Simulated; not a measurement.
## What a change does: single-point calculation on In15ReSe16

System: In15ReSe16 (defect cell, 32 atoms in the cell).
Method of the first run: DFT PBE, scalar-relativistic, plane waves, PAW, spin-polarised.

The structure derives from an entry of the Crystallography Open Database. Text and figures count atoms from 1; the logs count them from 0 in places.

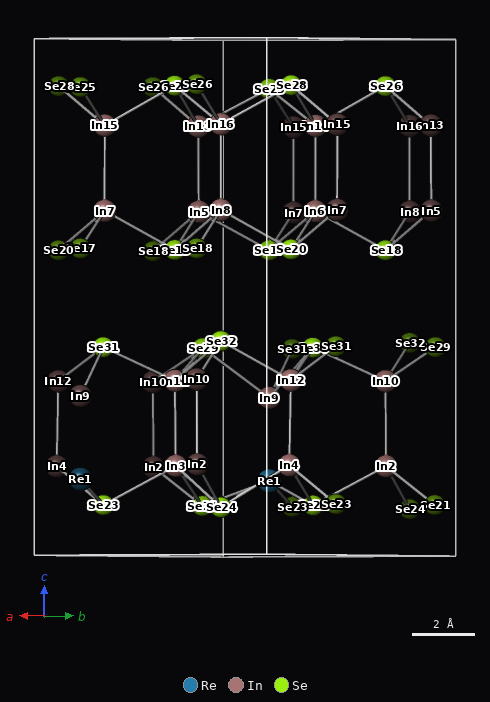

Fig. 1: The input geometry (ball-and-stick view of the cell of the calculation, seen at an oblique angle; neighbours outside the cell are drawn fainter; atoms are numbered from 1 in the order of the input). An atom can appear more than once, as a periodic image.

## Input, the first run
```yaml
crystal:
  lattice:
    - [8.1, 0.0, 0.0]
    - [-4.05, 7.014806, 0.0]
    - [0.0, 0.0, 16.93]
  atoms:
    - { symbol: Re, position: [0.1664478461, 0.3331187143, 0.1463263755], spin: 0.8 }
    - { symbol: In, position: [0.1583734507, 0.8293365678, 0.1736303834] }
    - { symbol: In, position: [0.6706779429, 0.3413177293, 0.1735901978] }
    - { symbol: In, position: [0.6709772385, 0.8294073879, 0.1736060932] }
    - { symbol: In, position: [0.3337344779, 0.1665432955, 0.6670441109] }
    - { symbol: In, position: [0.3335880918, 0.6673776059, 0.6670370061] }
    - { symbol: In, position: [0.8324549925, 0.1664639133, 0.6670353736] }
    - { symbol: In, position: [0.8331226406, 0.6666089579, 0.6677838543] }
    - { symbol: In, position: [0.1667578052, 0.3337704202, 0.307124591] }
    - { symbol: In, position: [0.1662584569, 0.8333917245, 0.3385042127] }
    - { symbol: In, position: [0.6668126759, 0.3342004247, 0.3384918485] }
    - { symbol: In, position: [0.66674163, 0.8332549705, 0.3384763964] }
    - { symbol: In, position: [0.3348474914, 0.1650995867, 0.8322492997] }
    - { symbol: In, position: [0.3348152864, 0.6700374131, 0.8322503133] }
    - { symbol: In, position: [0.8300452594, 0.165196483, 0.8322430784] }
    - { symbol: In, position: [0.8333321195, 0.6668158679, 0.8339680164] }
    - { symbol: Se, position: [0.1664988883, 0.3333438079, 0.5926126407] }
    - { symbol: Se, position: [0.1661254969, 0.8332275848, 0.5917708884] }
    - { symbol: Se, position: [0.6667868947, 0.3338585336, 0.5915894441] }
    - { symbol: Se, position: [0.6668160533, 0.8332241022, 0.5917094027] }
    - { symbol: Se, position: [0.325514116, 0.1743724695, 0.0975229525], spin: 0.2 }
    - { symbol: Se, position: [0.3253913954, 0.6508960424, 0.0977111923], spin: 0.2 }
    - { symbol: Se, position: [0.8487617379, 0.1743757655, 0.0974289929], spin: 0.2 }
    - { symbol: Se, position: [0.8331812824, 0.66654475, 0.0921489963] }
    - { symbol: Se, position: [0.1666204781, 0.3334561837, 0.9051302335] }
    - { symbol: Se, position: [0.1672192261, 0.8337616322, 0.9095577138] }
    - { symbol: Se, position: [0.6662813594, 0.3328490371, 0.9094921799] }
    - { symbol: Se, position: [0.6662601774, 0.8337514272, 0.9094756298] }
    - { symbol: Se, position: [0.3240808754, 0.1761201135, 0.4030914583] }
    - { symbol: Se, position: [0.3241410139, 0.648626057, 0.4031633018] }
    - { symbol: Se, position: [0.8514956084, 0.1760561856, 0.4029759716] }
    - { symbol: Se, position: [0.8333820551, 0.667022168, 0.4140687936] }
magnetization:
  spin_polarized: true
basis:
  ecutwfc: 420
  fft_grid_basis: typed
kpoints:
  mp_grid: { grid: [3, 3, 1] }
hamiltonian:
  xc: pbe
  pseudopotentials: { kind: paw }
scf:
  occupations: { method: gaussian, width: 0.05 }
output:
  forces: true
  stress: false
  eigenvalues: true
  bader: true
  write_density: true
  volumetric_format: npy
  populations: true
```

Launched with:
```bash
dft run input.yaml --threads 4 --pin off --max-ram 10240MiB --backend cpu --events-out ev --progress --plain --runs-dir out
```

Hardware: 4 threads of Intel Xeon (Granite Rapids), 32 GiB of memory available, shared host.

## Output, shortened to warnings, some set-up lines, iterations and results (the first run)
```
Basis set: ecut = 420 eV, 18855 PW (Γ), exchange–correlation on 120×120×240 points (8 copies of the dense FFT grid, shifted against one another)
Symmetry: 1 space group operations
k-points: 5 of 9 (time reversal used)
[...]
SCF iter   1: F=—  HF=-182374.900225 eV  |F-HF|=—  |Δ(HF+E_count)|=         —  Δρ=2.50e-2 (↑2.50e-2 ↓2.43e-2)  dr2=1.23e2  dr2_m=4.10e-2  M=0.801 μB ∫|m|=0.829 μB  β_m=0.30  …
SCF iter   2: F=—  HF=-182356.339834 eV  |F-HF|=—  |Δ(HF+E_count)|=    1.86e1  Δρ=1.29e-2 (↑1.29e-2 ↓1.24e-2)  dr2=1.59e1  dr2_m=3.50e-2  M=1.552 μB ∫|m|=1.568 μB  β_m=0.37  …
SCF iter   3: F=—  HF=-182353.439471 eV  |F-HF|=—  |Δ(HF+E_count)|=    2.90e0  Δρ=6.70e-3 (↑6.70e-3 ↓6.65e-3)  dr2=1.91e0  dr2_m=1.30e-2  M=1.557 μB ∫|m|=1.588 μB  β_m=0.46  …
SCF iter   4: F=—  HF=-182353.432506 eV  |F-HF|=—  |Δ(HF+E_count)|=   6.96e-3  Δρ=3.67e-3 (↑3.67e-3 ↓3.53e-3)  dr2=1.01e0  dr2_m=1.25e-2  M=1.762 μB ∫|m|=1.801 μB  β_m=0.52  …
SCF iter   5: F=—  HF=-182353.653686 eV  |F-HF|=—  |Δ(HF+E_count)|=   2.21e-1  Δρ=1.44e-3 (↑1.21e-3 ↓1.44e-3)  dr2=1.27e-1  dr2_m=2.67e-3  M=1.769 μB ∫|m|=1.825 μB  β_m=0.59  …
[... 5 lines ...]
SCF iter  11: F=—  HF=-182353.689706 eV  |F-HF|=—  |Δ(HF+E_count)|=   1.04e-5  Δρ=5.28e-6 (↑5.28e-6 ↓4.84e-6)  dr2=2.31e-6  dr2_m=6.10e-9  M=1.770 μB ∫|m|=1.844 μB  β_m=0.78  …
SCF iter  12: F=—  HF=-182353.689709 eV  |F-HF|=—  |Δ(HF+E_count)|=   2.29e-6  Δρ=1.98e-6 (↑1.98e-6 ↓1.77e-6)  dr2=3.20e-7  dr2_m=1.84e-9  M=1.770 μB ∫|m|=1.844 μB  β_m=0.78  …
SCF iter  13: F=—  HF=-182353.689709 eV  |F-HF|=—  |Δ(HF+E_count)|=   3.46e-7  Δρ=1.27e-6 (↑1.27e-6 ↓1.25e-6)  dr2=4.11e-7  dr2_m=2.33e-10  M=1.770 μB ∫|m|=1.844 μB  β_m=0.71 …
SCF iter  14: F=-182353.689709 eV  HF=-182353.689709 eV  |F-HF|=6.26e-8  |Δ(HF+E_count)|=   4.97e-8  Δρ=7.89e-7 (↑6.96e-7 ↓7.89e-7)  dr2=9.99e-8  dr2_m=3.15e-10  M=1.770 μB …
SCF 1 converged in 14 iterations: F = -182353.689709 eV  dr2 = 9.99e-8
SCF converged after 14 iterations
Magnetization: 1.7696 μB (233.8848 up, 232.1152 down)
Absolute magnetization: 1.8453 μB (∫|ρ↑−ρ↓|, with the PAW one-centre terms)
Spin contamination: 0.0307 ħ² per cell (⟨S²⟩ above its minimum at these occupations)
Per-site moments (μB) at R_I (Å): [(0.798729981580618, 0.9801986996513503), (0.02100834277639679, 1.0996555127433476), (0.021017255937752718, 1.0995965128493188), (0.021000436168372095, 1.0992573767027427), (0.00038118362573201205, 1.0974745500003416), (0.00038168126722547025, 1.0974449854448218), …
Free energy (F): -182353.689709 eV
Harris-Foulkes:  -182353.689709 eV  (|F-HF|=6.26e-8)
Internal energy: -182353.686966 eV  (E = F + TS)
E sigma→0 (E₀):  -182353.688337 eV
Entropy (-TS):   -0.002743 eV (-0.086 meV/atom)
Fermi energy:    7.281577 eV
--- Per-component energies (eV) ---
  E_band       = -7685.650652
  E_kinetic    = 6067.980928
  E_local      = -64642.591764  (includes V_loc(G=0)·N_el)
  E_nonlocal   = -3970.167190
  E_hartree    = 29701.977891
  E_xc         = -5292.423316
  E_vxc        = -3352.459454  (∫ρ·V_xc dr)
  E_paw        = -101565.086321  (= ΣΔE_a)
  E_vpaw       = -1192.364974  (= ΣTr[D̂ρ^β])
  E_aug_tail   = -0.009222  (compensation charges beyond the density's cutoff)
  E_ewald      = -42653.367972
  E_smearing   = -0.002743  (= −TS)
  E_closure    = 0.000000  (closes the sum)
  Σ components = -182353.689709   (vs F -182353.689709, Δ=0.00e0)
--- Forces (eV/Å), atoms counted from 1 ---
  atom   1  Re     0.00358220    -0.00313417     0.00885378
[...]
```

The second run used a changed input.

## The two runs side by side

| quantity | the first run | the second run |
| --- | --- | --- |
| outcome | converged | converged |
| free energy per atom (eV) | −5698.5528 | −5698.7717 |
| gap on the mesh (eV) | 0.00 | 0.00 |
| net moment of the cell (μB) | 1.77 | 1.05 |
| absolute moment of the cell (μB) | 1.85 | 1.16 |
| largest force (eV/Å) | 0.033 | 0.420 |
| SCF iterations | 14 | 17 |
| irreducible k-points | 5 | 5 |
| plane waves at Γ | 18855 | 18855 |
| wall time (shared host) | 2.7 min | 3 min |

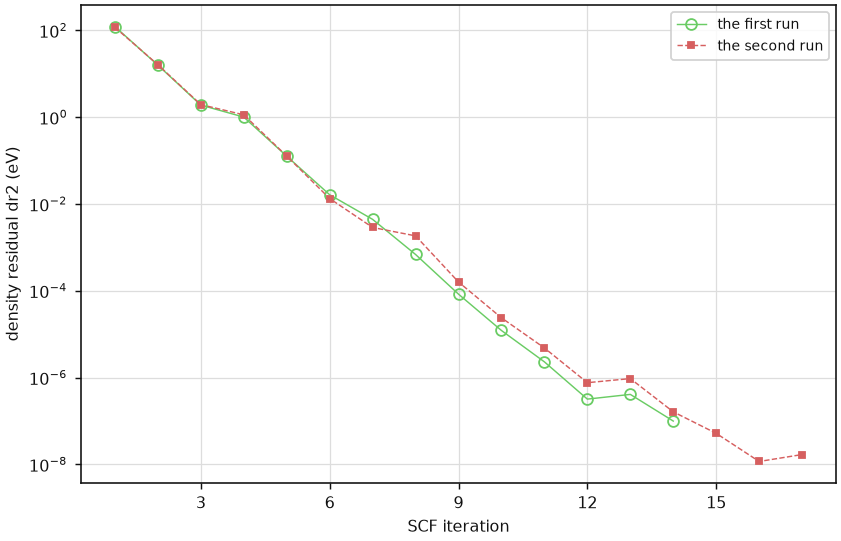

Fig. 2: Convergence of the two runs: density residual dr2 against the SCF iteration. The first run takes 14 iterations in all, and the second run takes 17.

Which change of the input explains these differences?

The change (lines with − go, lines with + come):
```diff
+total_charge: 1
```

The total energies belong to different systems, so their difference says nothing on which is more stable or more accurate. The net moment of the cell goes from 1.77 to 1.05 μB. The largest force goes from 0.033 to 0.420 eV/Å. A charged cell is computed with a uniform neutralising background, so its energy and pressure depend on the cell and aren't those of a real crystal. The SCF takes 17 iterations against 14.

## Output, shortened to warnings, some set-up lines, iterations and results (the second run)
```
Basis set: ecut = 420 eV, 18855 PW (Γ), exchange–correlation on 120×120×240 points (8 copies of the dense FFT grid, shifted against one another)
Symmetry: 1 space group operations
k-points: 5 of 9 (time reversal used)
[...]
SCF iter   1: F=—  HF=-182381.842162 eV  |F-HF|=—  |Δ(HF+E_count)|=         —  Δρ=2.51e-2 (↑2.51e-2 ↓2.43e-2)  dr2=1.18e2  dr2_m=5.34e-2  M=0.566 μB ∫|m|=0.632 μB  β_m=0.30  …
SCF iter   2: F=—  HF=-182363.662914 eV  |F-HF|=—  |Δ(HF+E_count)|=    1.82e1  Δρ=1.30e-2 (↑1.30e-2 ↓1.25e-2)  dr2=1.63e1  dr2_m=1.89e-2  M=0.816 μB ∫|m|=0.870 μB  β_m=0.38  …
SCF iter   3: F=—  HF=-182360.503229 eV  |F-HF|=—  |Δ(HF+E_count)|=    3.16e0  Δρ=6.52e-3 (↑6.52e-3 ↓6.16e-3)  dr2=1.96e0  dr2_m=1.10e-2  M=0.999 μB ∫|m|=1.061 μB  β_m=0.48  …
SCF iter   4: F=—  HF=-182360.485518 eV  |F-HF|=—  |Δ(HF+E_count)|=   1.77e-2  Δρ=3.15e-3 (↑3.15e-3 ↓3.02e-3)  dr2=1.14e0  dr2_m=2.11e-3  M=1.068 μB ∫|m|=1.143 μB  β_m=0.50  …
SCF iter   5: F=—  HF=-182360.650043 eV  |F-HF|=—  |Δ(HF+E_count)|=   1.65e-1  Δρ=1.30e-3 (↑1.30e-3 ↓1.25e-3)  dr2=1.28e-1  dr2_m=3.83e-4  M=1.028 μB ∫|m|=1.129 μB  β_m=0.58  …
[... 8 lines ...]
SCF iter  14: F=—  HF=-182360.692889 eV  |F-HF|=—  |Δ(HF+E_count)|=   1.29e-7  Δρ=1.25e-6 (↑1.25e-6 ↓1.07e-6)  dr2=1.63e-7  dr2_m=3.47e-9  M=1.049 μB ∫|m|=1.160 μB  β_m=0.71  …
SCF iter  15: F=—  HF=-182360.692890 eV  |F-HF|=—  |Δ(HF+E_count)|=   8.00e-8  Δρ=9.72e-7 (↑9.72e-7 ↓5.70e-7)  dr2=5.20e-8  dr2_m=1.58e-9  M=1.049 μB ∫|m|=1.160 μB  β_m=0.85  …
SCF iter  16: F=—  HF=-182360.692890 eV  |F-HF|=—  |Δ(HF+E_count)|=   1.85e-8  Δρ=3.71e-7 (↑3.71e-7 ↓2.76e-7)  dr2=1.17e-8  dr2_m=5.34e-10  M=1.049 μB ∫|m|=1.160 μB  β_m=0.78 …
SCF iter  17: F=-182360.692890 eV  HF=-182360.692890 eV  |F-HF|=1.62e-8  |Δ(HF+E_count)|=   3.03e-9  Δρ=4.00e-7 (↑2.41e-7 ↓4.00e-7)  dr2=1.69e-8  dr2_m=9.49e-11  M=1.049 μB …
SCF 1 converged in 17 iterations: F = -182360.692890 eV  dr2 = 1.69e-8
SCF converged after 17 iterations
Magnetization: 1.0489 μB (233.0245 up, 231.9755 down)
Absolute magnetization: 1.1583 μB (∫|ρ↑−ρ↓|, with the PAW one-centre terms)
Spin contamination: 0.0272 ħ² per cell (⟨S²⟩ above its minimum at these occupations)
Per-site moments (μB) at R_I (Å): [(0.515349067021276, 0.9801986996513503), (0.007646134971203891, 1.0996555127433476), (0.007629781740367847, 1.0995965128493188), (0.007649911035581362, 1.0992573767027427), (0.0006449234316730426, 1.0974745500003416), (0.0006379496933374935, 1.0974449854448218), …
Free energy (F): -182360.692890 eV
Harris-Foulkes:  -182360.692890 eV  (|F-HF|=1.62e-8)
Internal energy: -182360.683142 eV  (E = F + TS)
E sigma→0 (E₀):  -182360.688016 eV
Entropy (-TS):   -0.009748 eV (-0.305 meV/atom)
Fermi energy:    6.776506 eV
--- Per-component energies (eV) ---
  E_band       = -7702.791779
  E_kinetic    = 6054.789305
  E_local      = -64634.025717  (includes V_loc(G=0)·N_el)
  E_nonlocal   = -3969.913099
  E_hartree    = 29690.401899
  E_xc         = -5282.124161
  E_vxc        = -3339.065998  (∫ρ·V_xc dr)
  E_paw        = -101566.434174  (= ΣΔE_a)
  E_vpaw       = -1195.373562  (= ΣTr[D̂ρ^β])
  E_aug_tail   = -0.009222  (compensation charges beyond the density's cutoff)
  E_ewald      = -42653.367972
  E_smearing   = -0.009748  (= −TS)
  E_closure    = 0.000000  (closes the sum)
  E_deformation_potential = 12.471393  (in the stress; not in F)
  Σ components = -182360.692890   (vs F -182360.692890, Δ=0.00e0)
--- Forces (eV/Å), atoms counted from 1 ---
[...]
```

For both runs: Spin–orbit coupling is left out, which matters for Re. For the second run: The cell is charged and computed with a neutralising background, so its energy and pressure depend on the cell and aren't those of a real crystal.
